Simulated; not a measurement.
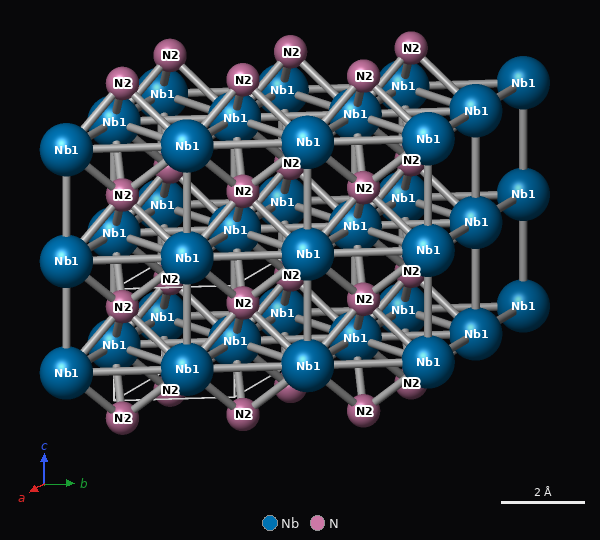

This is a symmetric starting cell of NbN. The picture is a ball-and-stick view of the cell of the calculation, repeated 2 × 3 × 3 with one cell outlined, seen slightly off an axis.

All numbers below come from DFT PBEsol, scalar-relativistic, plane waves, PAW. Set-up: plane-wave cutoff 420 eV; k-point mesh 18 × 18 × 16; occupations gaussian; smearing width 0.1 eV; no spin polarisation.

Change: The cell is strained by +0.9 % along c and +3.9 % across it (volume +8.9 %), the atoms keeping their fractional coordinates. No relaxation follows. The starting cell wasn't computed here and needn't be at equilibrium, so the pressure needn't be due to the change alone.

The input:
```yaml
crystal:
  lattice:
    - [3.0540110917, 0.0, 0.0]
    - [-1.5270055458, 2.6448511889, 0.0]
    - [0.0, 0.0, 2.8144962]
  atoms:
    - { symbol: Nb, position: [0.0, 0.0, 0.5] }
    - { symbol: "N", position: [0.6666666667, 0.3333333333, 0.0] }
basis:
  ecutwfc: 420
kpoints:
  mp_grid: { grid: [18, 18, 16] }
hamiltonian:
  xc: pbesol
scf:
  occupations: { method: gaussian, width: 0.1 }
output:
  forces: true
  stress: true
  eigenvalues: true
  write_density: true
  write_potential: true
  elf: true
  volumetric_format: npy
```

Launched with:
```bash
dft run input.yaml --threads 1 --pin off --max-ram 1331MiB --backend cpu --events-out ev --progress --plain --runs-dir out
```

What does the calculation give for the changed structure?

The pressure is −17.1 GPa (not all of it need come from the change, since the unchanged cell can be under pressure at this level too). The principal stresses (compression positive) are 1.4 GPa along c and −26.4 GPa across it. All forces vanish by symmetry. Among the bonded contacts that change: Nb–Nb 2.940 → 3.054 Å, N–Nb 2.197 → 2.256 Å, Nb–Nb 2.790 → 2.814 Å. The space group stays P-6m2 (No. 187).

The changed structure in the same view:

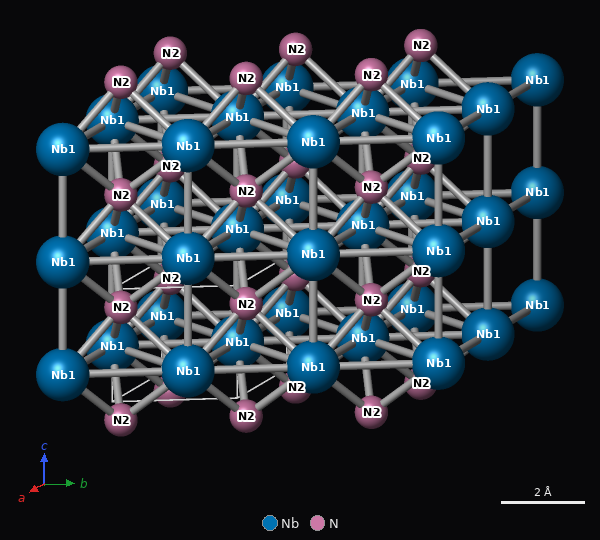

Run time: the PBEsol single point behind this (2 atoms in its input) took 12 s of wall time on one thread (processor not recorded). The program was a development build.
